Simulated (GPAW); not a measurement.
System: wurtzite ZnS, space group P6_3mc, 4 atoms in the cell.

```cif
data_structure
_symmetry_space_group_name_H-M 'P 1'
_symmetry_Int_Tables_number 1
_cell_length_a 3.8110
_cell_length_b 3.8110
_cell_length_c 6.2340
_cell_angle_alpha 90.000
_cell_angle_beta 90.000
_cell_angle_gamma 120.000
_cell_volume 78.41
loop_
_atom_site_label
_atom_site_type_symbol
_atom_site_fract_x
_atom_site_fract_y
_atom_site_fract_z
_atom_site_occupancy
Zn1 Zn 0.66667 0.33333 0.50000 1
Zn2 Zn 0.33333 0.66667 0.00000 1
S1 S 0.66667 0.33333 0.88500 1
S2 S 0.33333 0.66667 0.38500 1
```

GPAW; BP86, PAW data sets generated in the run's folder for this functional, no spin polarisation, no spin-orbit coupling, 6×6×3 k mesh, 600 eV cutoff, Fermi-Dirac smearing of 0.05 eV.

Predict the main features of the band structure. The path is Γ–M–K–Γ–A–L–H–A|L–M|K–H.

The material is gapped. The gap along this path is 2.19 eV and direct: both edges lie at Γ. The top valence level at Γ is a single band, not degenerate (spin aside). The next level lies only 0.01 eV lower. The top valence band spans 2.2 eV and the lowest conduction band 2.9 eV. The direct gaps are 4.57 eV at M, 3.91 eV at A and 6.67 eV at K.

LDA, GGA and most meta-GGA functionals understate gaps. The usual form of ZnS is zincblende, though both occur.

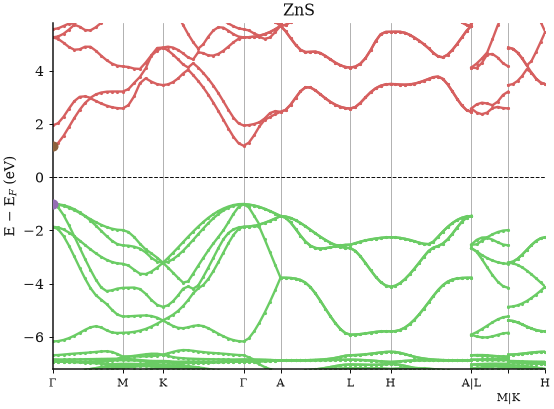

Band structure. Energies are counted from the Fermi level.

Cost: the BP86 band structure behind this (4 atoms in its input) took 1.8 min (wall time) on one thread of AMD EPYC 7R13 (Zen 3). The host was shared, so the time is rough.
